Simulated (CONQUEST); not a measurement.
## Energy of LiB along an even scaling of the cell

System: LiB (8 atoms in the cell).
Method: Kohn-Sham DFT of a periodic cell, PBE, PseudoDojo NC PBE, no spin polarisation (CONQUEST 1.3).

The 7 runs differ only in the geometry, by an even scaling of the cell at fixed fractional positions. The structure derives from a Materials Project entry.

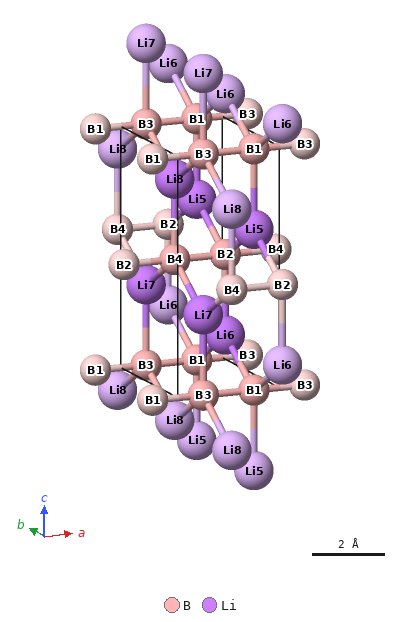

Figure 1. The structure of run 4 (ball-and-stick view of the cell of the calculation, seen slightly off an axis; neighbours outside the cell are drawn fainter; atoms are numbered from 1 in the order of the input).

**Input of run 4**
```
IO.Title LiB
IO.Coordinates coords.dat
IO.FractionalAtomicCoords T
IO.Iprint 2
IO.Iprint_init 1
General.NumberOfSpecies 2
General.PseudopotentialType hamann
AtomMove.TypeOfRun static
AtomMove.FullStress T
Grid.PointsAlongX 32
Grid.PointsAlongY 40
Grid.PointsAlongZ 72
DM.SolutionMethod diagon
Diag.MPMesh T
Diag.GammaCentred T
Diag.MPMeshX 9
Diag.MPMeshY 7
Diag.MPMeshZ 4
Diag.kT 0.00183747
minE.SCTolerance 1e-6
SC.MaxIters 100
IO.AtomChargeOutput T
%block ChemicalSpeciesLabel
1 10.810 B
2 6.940 Li
%endblock
```

Command:
```bash
OMP_NUM_THREADS=1 Conquest
```

Lattice vectors (Å) and fractional positions of run 4:
```
   3.095380    0.000000    0.000000
   0.000000    4.009704    0.000000
   0.000000    0.000000    6.945011
B   0.750000  0.000000  0.000000
B   0.750000  0.500000  0.500000
B   0.250000  0.000000  0.000000
B   0.250000  0.500000  0.500000
Li  0.750000  0.000000  0.666667
Li  0.750000  0.500000  0.166667
Li  0.250000  0.000000  0.333333
Li  0.250000  0.500000  0.833333
```

Run 3 has the same physical settings and fractional positions; its lattice vectors (Å) are:
```
   3.074605    0.000000    0.000000
   0.000000    3.982792    0.000000
   0.000000    0.000000    6.898399
```

**Results, with one run withheld**

```csv
run,volume per atom (Å³),"free energy per atom, from the lowest run given (meV)",pressure (GPa)
1,10.128,26.19,8.83
2,10.344,15.74,6.65
3,10.559,?,?
4,10.775,3.20,2.74
5,10.990,0.58,1.19
6,11.206,0.00,−0.31
7,11.421,1.40,−1.73
```

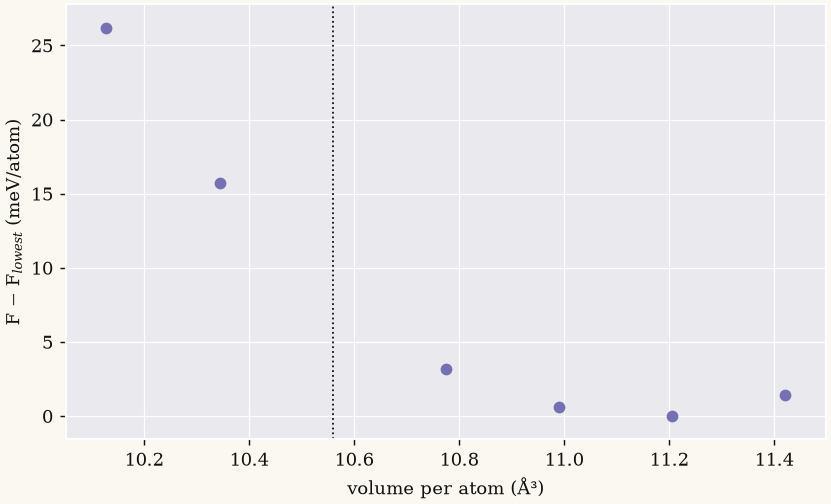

Figure 2. Free energy per atom of the runs given; the dotted line marks run 3.

Fit the runs given and predict run 3.

A cubic polynomial in V^(−2/3) (the Birch–Murnaghan form), fitted to the 6 runs given, misses them by at most 0.02 meV per atom. With x = V^(−2/3) − 0.20474 Å⁻², it reads F = 2.874 + 1308.7 x + 1.476e+05 x² + 52429 x³ (meV per atom). At run 3 it gives 8.20 meV per atom, and the run itself gives 8.14. The slope of the fit gives a pressure −dF/dV of 4.63 GPa there, and the run prints 4.65 GPa. The fit has its minimum at 11.156 Å³ per atom, where V d²F/dV² gives 75.2 GPa. Cell shape and fractional positions are held, so this is the stiffness under even scaling; the relaxed bulk modulus wasn't computed.

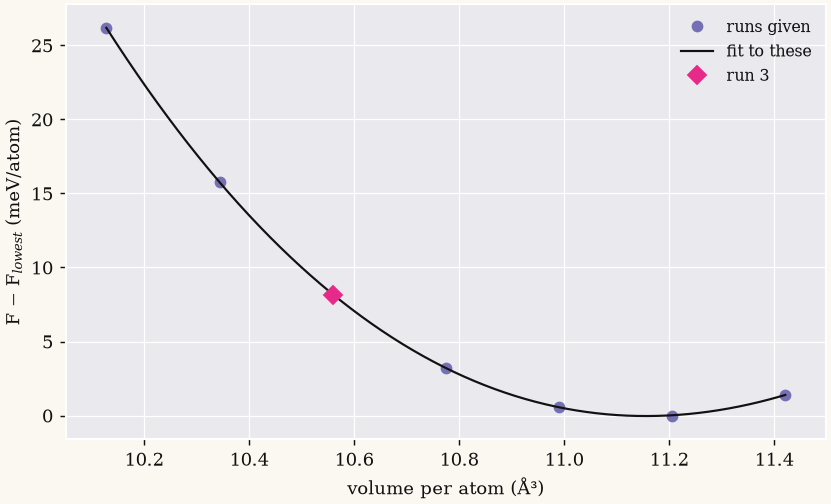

Figure 3. The fit and the withheld run.

**Some lines of the output (run 3)**
```
[...]
          DFT Total Energy                 :       -40.467996099606296 Ha
          Free Energy (E-TS)               :       -40.584409321738860 Ha
          DFT Total Energy                 :       -40.583485718835647 Ha
          Free Energy (E-TS)               :       -40.584088021532594 Ha
          DFT Total Energy                 :       -40.583515758920939 Ha
          Free Energy (E-TS)               :       -40.584028806047257 Ha
          DFT Total Energy                 :       -40.583523263361180 Ha
          Free Energy (E-TS)               :       -40.584028971392272 Ha
          DFT Total Energy                 :       -40.583523325876392 Ha
          Free Energy (E-TS)               :       -40.584028416839551 Ha
          DFT Total Energy                 :       -40.583522832793520 Ha
      | Free Energy as E-TS      =       -40.584028416839551 Ha
      |* DFT total energy        =       -40.583522832793520 Ha
    force: Average pressure:      4.65384232 GPa
```

Notes: With a small basis of atomic orbitals these values can differ much from converged plane-wave results.

Run times: 7 timed runs behind this (PBE equation of state) needed 1.7 to 2 min of wall time each (median 1.8 min), on one thread of Intel Xeon Platinum 8581C (Emerald Rapids). The hosts were shared with other jobs, which can slow a run.
